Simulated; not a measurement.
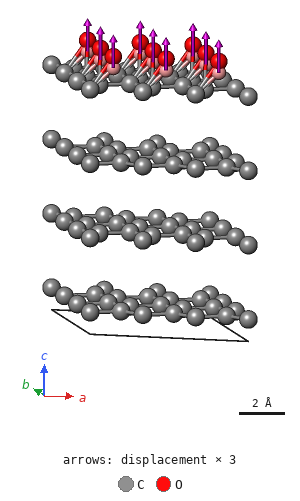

This is a constrained relaxation of a slab of composition C$_{8}$O (cut from the P6_3/mmc phase). The starting structure is drawn faded, the final one solid; purple arrows show the displacements, 3 times their true length.

Style: ball-and-stick. Shown: the 3 × 3 repeat of the cell, outlined in the plane, without the vacuum, slightly off an axis.

Case: O over the place (2/4, 1/4) of the surface cell, its height relaxed. The slab is the (0 0 1) face of C with O on it. 8 atoms are held fixed.

The calculation used DFT PBE+D3(BJ), scalar-relativistic, plane waves, PAW. Settings: plane-wave cutoff 420 eV; k-point mesh 12 × 12 × 1; occupations gaussian; smearing width 0.1 eV; no spin polarisation; dipole correction; atoms relaxed in a fixed cell; force threshold 0.02 eV/Å; at most 25 steps.

Which element moves most?

Oxygen: up to 0.51 Å, against 0.00 Å for carbon.

What did the optimiser do to the structure, and how much energy did it gain?

Over 5 geometry steps the energy falls by 3.340 eV per cell of the calculation. The largest force component left free by the constraints goes from 16 to 0.0084 eV/Å. The atom that moves furthest is the O atom (0.51 Å along the normal (+c)). C stays in place. The cell stays as it was. Near-neighbour distances that change, for instance: C–O 1.422 → 1.797 Å, C–O 1.590 → 1.932 Å. Among the angles between lasting bonds that change: C–C–O 138.6° → 126.4°, C–C–O 68.0° → 72.7°.

Limits of the set-up: the periodic images lie only 2.5 Å apart, so the values are limited by the cell's size.

Timing: the PBE+D3(BJ) relaxation behind this (9 atoms in its input) needed 1.7 min (wall time) on 2 threads of Arm Neoverse V1, with a peak memory of 0.46 GiB. Command: `dft run input.yaml --threads 2 --pin off --max-ram 5120MiB --backend cpu --events-out ev --progress --plain --runs-dir out`. The host was shared, and the program was a development build.
